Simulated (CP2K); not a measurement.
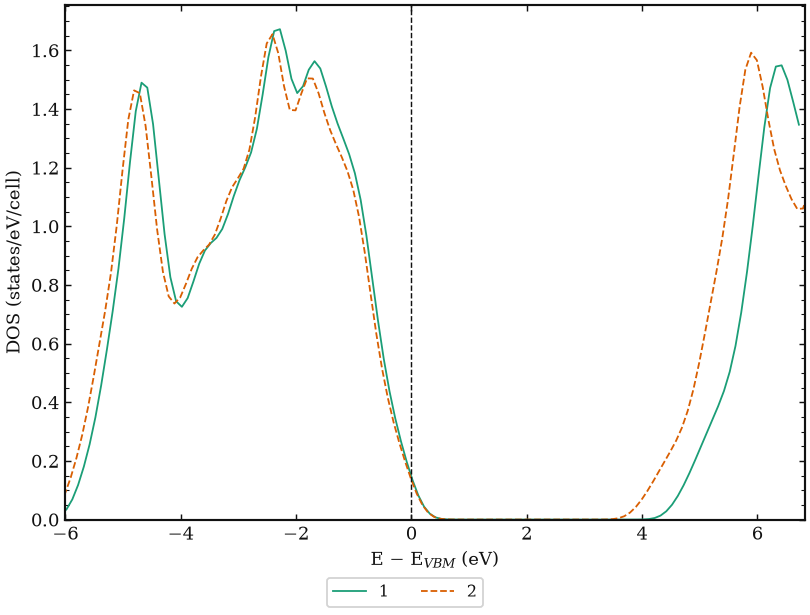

Total densities of states of zincblende BeS, space group F-43m, 2 atoms in the primitive cell (cubic a = 4.850 Å), by two methods on the same cell. The DOS curves are built from the levels of the k mesh with Gaussians 0.55 eV wide, which also blur the band edges; ripples of that width can come from the mesh. Each is counted from its own valence-band top.

Q: Which curve is which? The methods: LDA, TB-mBJ.

A: 1 is TB-mBJ; 2 is LDA. TB-mBJ gives a gap of 4.62 eV and LDA gives a gap of 4.01 eV.

Settings. TB-mBJ: POTENTIAL_UZH S GTH-PBE-q6, Be GTH-PBE-q4; TZVP-MOLOPT-PBE-GTH basis, no spin polarisation, no spin-orbit coupling, 9×9×9 k mesh, Fermi-Dirac smearing of 0.05 eV (CP2K 2026.2). LDA: GTH_POTENTIALS S GTH-PADE-q6, Be GTH-PADE-q4; TZVP-MOLOPT-PBE-GTH basis, no spin polarisation, no spin-orbit coupling, 9×9×9 k mesh, Fermi-Dirac smearing of 0.026 eV (CP2K 2026.2).

Gaps are the smallest over all k points computed. The mesh misses the band edges, which the band path finds closer together. The basis of atomic orbitals isn't converged, which shifts gaps and empty levels. TB-mBJ: this is a model potential without an energy functional, so only levels have meaning. TB-mBJ: the potentials were made for another functional. LDA, GGA and most meta-GGA functionals understate gaps.

Wall times with 2 atoms in the input: LDA band structure, 24 s on one thread of AMD EPYC 7R43 (Zen 3); TB-mBJ band structure, 46 s on one thread of Arm Neoverse V2. Launch command: `OMP_NUM_THREADS=1 cp2k.psmp -i bes_bands.inp -o bes_bands.out`. The times give a sense of scale, and aren't a controlled comparison. The hosts were shared, so the times are rough.
